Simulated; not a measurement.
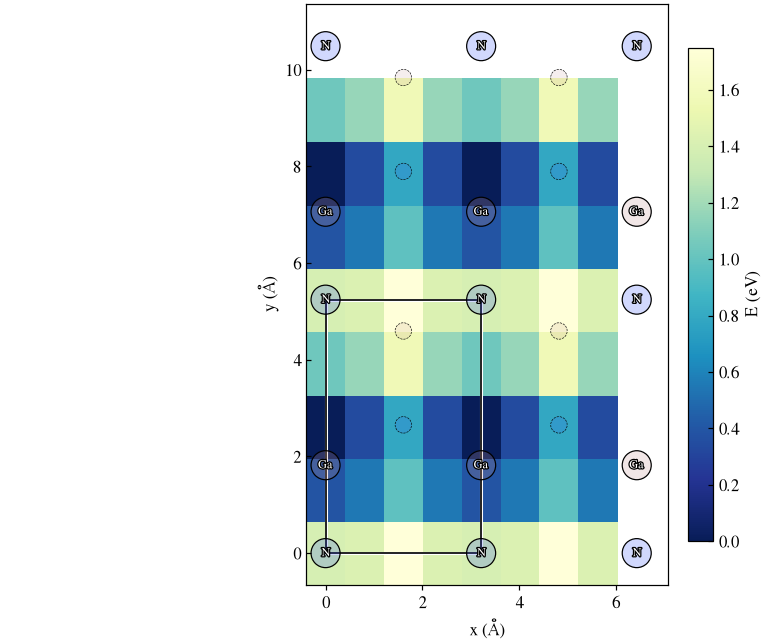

Energy landscape of F on a GaN(100) slab cut from the P6_3mc phase, its upper half relaxed before the scan (16 atoms of substrate and one adsorbate in a 2 × 1 cell). F is moved over the surface cell; relaxed at each place: the height of the adsorbate's atoms; substrate rigid; the origin of the map has the adsorbate above N15. Places are given modulo a cell vector. The map is drawn in real space over the plane of the surface. The grid has 4 × 4 points; 12 points were computed and 4 follow by symmetry. Places are given in fractions of the 1 × 1 surface cell. All energies are given in eV relative to the lowest grid point. Computed with DFT PBE, scalar-relativistic, plane waves, PAW. Settings: cutoff 420 eV, k-mesh 4×5×1, gaussian smearing 0.05 eV, spin-polarised.

Drawn: one coloured cell a grid point, labelled circles for the atoms of the top layer and small ones for the second layer, the outline of one cell of the 2 × 2 shown. 

**Summarise what can be read from the map.**

The lowest grid point is at (0/4, 2/4) of the cell vectors [nearest 1 Ga at 1.85 Å]. The highest grid point, the trough between two rows of top atoms, over a third-layer N atom, (2/4, 0/4) of the cell vectors, lies 1.75 eV above the lowest. At the lowest point the adsorbate has 1 Ga at 1.85 Å as nearest neighbours, at the highest 2 N at 2.35 Å. Its relaxed height above the top atom is 1.46 Å at the lowest and 1.71 Å at the highest point.

Each point was launched as `dft run input.yaml --threads 4 --pin off --max-ram 12288MiB --backend cpu --events-out ev --progress --plain --runs-dir out`. Time for the 12 points that were run: 58 min on 4 threads of Arm Neoverse V2 (shared host).

PAW datasets: the set soft_1.
